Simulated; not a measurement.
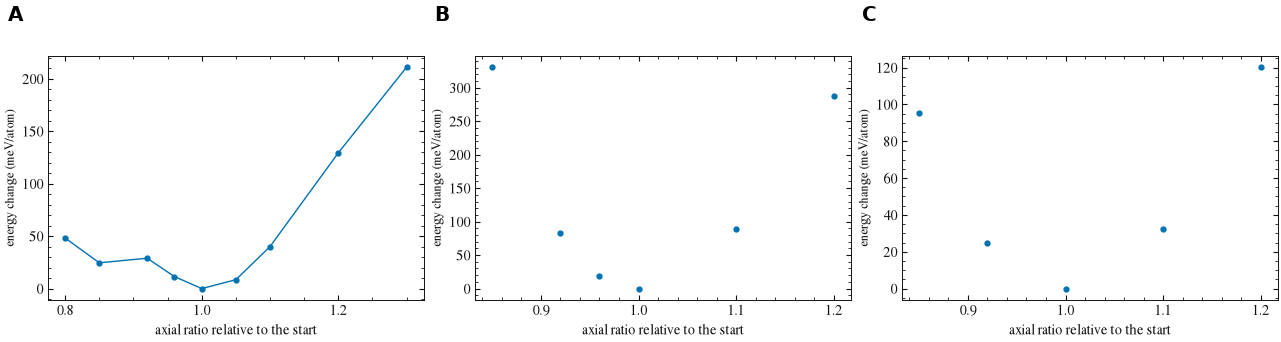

Each panel shows the energy change against relative axial ratio for one of these solids: CuO, Cccm (No. 66), 10.7 Å³/atom, path axial; Si₂Mo, I4/mmm (No. 139), 13.3 Å³/atom, path tetragonal; TaRu, P4/mmm (No. 123), 15.8 Å³/atom, path tetragonal.

How it was computed, with an electronic-structure code: deformation of a crystal at fixed volume, lengths along the axis scaled against those across it, fractional coordinates fixed, by plane-wave density functional theory with PAW datasets, free energies less that of the undisturbed cell, pressure positive in compression; scalar-relativistic. Level: PBEsol, no spin polarisation.

Q: Match the panels to the solids.

A: A is TaRu (energy change from 0 meV/atom to 211 meV/atom); B is Si₂Mo (energy change from 0 meV/atom to 331 meV/atom); C is CuO (energy change from 0 meV/atom to 120 meV/atom).

For CuO, limits of the calculation: no spin polarisation, a magnetic state may lie lower; the atomic fractions, and in a volume scan the shape, are frozen while scaling, which makes layered, chain and framework solids too stiff.

For Si₂Mo, limits of the calculation: the atomic fractions, and in a volume scan the shape, are frozen while scaling, which makes layered, chain and framework solids too stiff.

For TaRu, limits of the calculation: reference crystal is not relaxed; the atomic fractions, and in a volume scan the shape, are frozen while scaling, which makes layered, chain and framework solids too stiff.

Time and hardware: 20 of the runs behind this (PBEsol single point; inputs of 2 to 4 atoms) needed 11 to 38 s of wall time each (median 24 s), on one thread of Arm Neoverse V2 or Intel Xeon Platinum 8488C (Sapphire Rapids). Launch command: `dft run input.yaml --threads 1 --pin off --max-ram 2560MiB --backend cpu --events-out ev --progress --plain --runs-dir out`. The hosts were shared, and the program was a development build.
